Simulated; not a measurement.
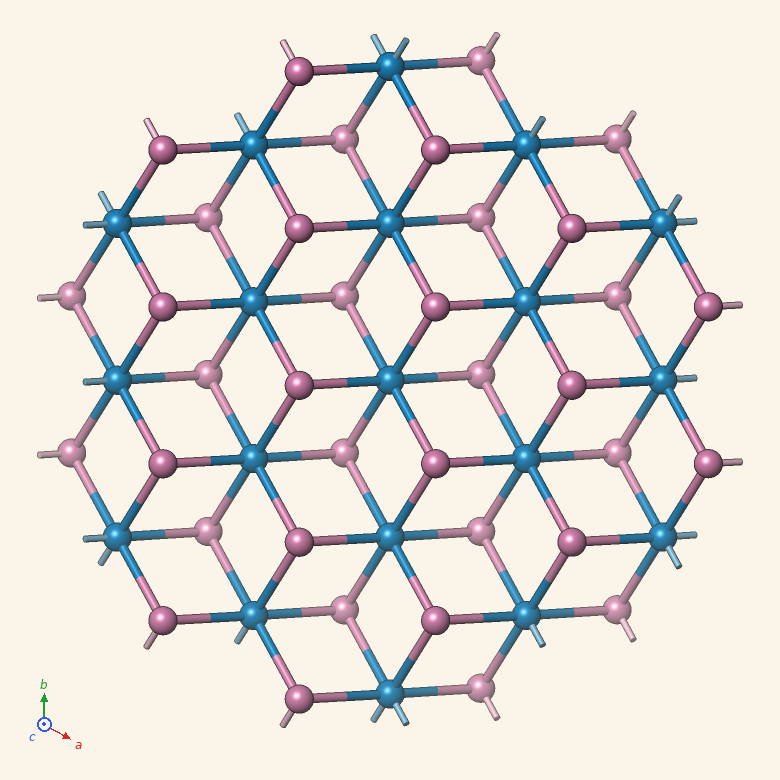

A cut-out of a periodic net derived from a crystal structure. Nodes are coloured by topological kind. One layer is drawn. Edges to nodes outside the piece are drawn as stubs.

> Classify the net: periodicity, connectivity, name.

A binodal (3,6)-connected, two-periodic (layers) net. It is the kgd net, known from the layers of CdI2 (1T type).

> Give point symbol and coordination sequence of each kind of node.

3-connected node: 4^3, sequence 3, 12, 9, 24, 15, 36; 6-connected node: 4^6.6^6.8^3, sequence 6, 6, 18, 12, 30, 18.

Where the net comes from. The compound is SnSeS (space group P3m1, No. 156), taken as the end point of a relaxation with the program, DFT PBE, scalar-relativistic, plane waves, PAW. Bonds are taken as S–Sn below 3 Å and Se–Sn below 3.1 Å. The graph is simplified in the usual way: terminal and isolated atoms are pruned, two-connected atoms become edges. Se and S are 3-connected nodes; Sn is a 6-connected node, in the ratio 2:1.

Run time: a run of the PBE cell relaxation behind this (3 atoms in its input) needed 65 s (wall time) on one thread (processor not recorded). The program was a development build.
